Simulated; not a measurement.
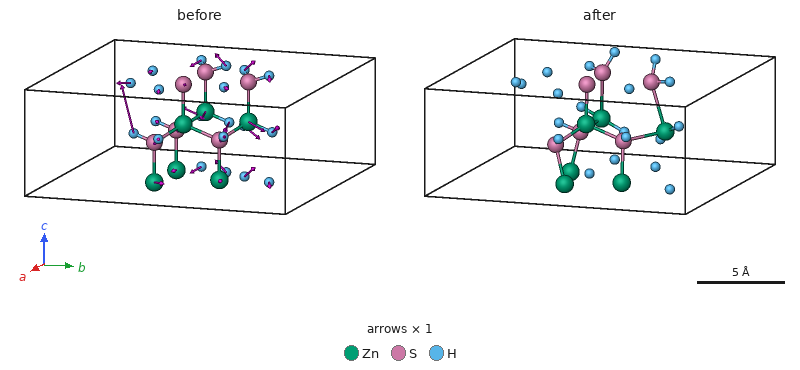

The structure of a wire of composition Zn3H8S3 before (left) and after (right) a relaxation, at one scale. The purple arrows give the displacements (the part carried along by the change of the cell is left out), at their true length.

The picture is a ball-and-stick view of the cell of the calculation, with the vacuum cut short (origin shifted), seen slightly off an axis.

Case: wire along [0 0 1], 12 atoms a period, capped with H.

Method: DFT PBE, scalar-relativistic, plane waves, PAW. Set-up: plane-wave cutoff 420 eV; k-point mesh 1 × 1 × 5; occupations gaussian; smearing width 0.05 eV; no spin polarisation; cell relaxed at fixed a, b, alpha, beta, gamma; force threshold 0.02 eV/Å; at most 45 steps.

Summarise the run.

The relaxation stopped without meeting its thresholds, so the last structure isn't shown to be converged. An H atom moves most relative to the centre of the atoms: 2.97 Å. By element the largest moves are H 2.97 Å, Zn 1.15 Å, S 0.29 Å. Along the periodic axis the drawn cell goes c 6.305 → 6.367 Å (+1.0 %). Among the contacts that change: H–S 1.350 → 4.091 Å, H–H 2.976 → 0.753 Å, H–Zn 1.550 → 3.124 Å, S–Zn 2.362 → 3.027 Å. New near contacts form, among them: H–H (2.98 → 0.75 Å). Near contacts open, among them: H–S (1.35 → 4.09 Å), H–Zn (1.55 → 3.12 Å). Bond angles that change, for instance: H–Zn–H 109.3° → 160.9°, H–Zn–H 109.3° → 159.5°, Zn–S–Zn 109.3° → 134.9°. Over 39 accepted moves (43 points after the start) the energy falls by 6.014 eV per cell of the calculation. Largest force component: 1.2 eV/Å at the start, 0.041 eV/Å at the end. The line search rejected the trial steps at points 11, 27, 33, 41 of the run, counted from 0. Cost: 18 min on 4 threads of Intel(R) Xeon(R) Platinum 8259CL CPU @ 2.50GHz (Skylake/Cascade Lake), with other jobs on the host, peak memory 2.7 GiB.
